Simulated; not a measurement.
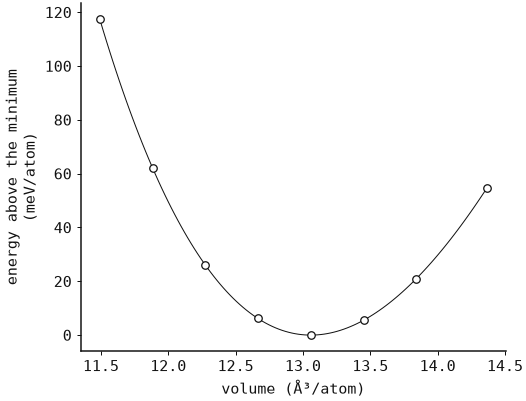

The picture above shows the energy above the minimum against volume.

Computed with an electronic-structure code: third-order Birch-Murnaghan fit to density functional energies at scaled volumes of the given relaxed cell, shape and atoms relaxed at each volume (as far as symmetry leaves them free); energies count from the fitted minimum; plane waves with PAW datasets, Γ-centred k mesh. Level: PBEsol, no spin polarisation.

> For which of these solids was it computed?
A. ScAl, Pm-3m (No. 221)
B. Si₂Ni, Fm-3m (No. 225)
C. SnO, Pmn2_1 (No. 31)
D. Cu, I4/mmm (No. 139)

B, Si₂Ni: energy above the minimum from 0.0 meV/atom to 117.4 meV/atom, V0 13.06 Å³/atom, B0 159 GPa. The others give: SnO, energy above the minimum from 0.0 meV/atom to 3.6 meV/atom, V0 18.37 Å³/atom, B0 14.5 GPa; Cu, energy above the minimum from 0.0 meV/atom to 23.8 meV/atom, V0 11.36 Å³/atom, B0 165 GPa; ScAl, energy above the minimum from 0.0 meV/atom to 84.9 meV/atom, V0 18.7 Å³/atom, B0 81.7 GPa.

For Si₂Ni, limits of the calculation: no spin polarisation, a magnetic state may lie lower.

For SnO, limits of the calculation: pressure derivative unusual.

Time and hardware: 26 of the runs behind this needed 1.5 s to 2.1 min of wall time each (median 5.6 s), on 1 to 2 threads of various Arm Neoverse and Intel Xeon processors. The hosts were shared, and the program was a development build.
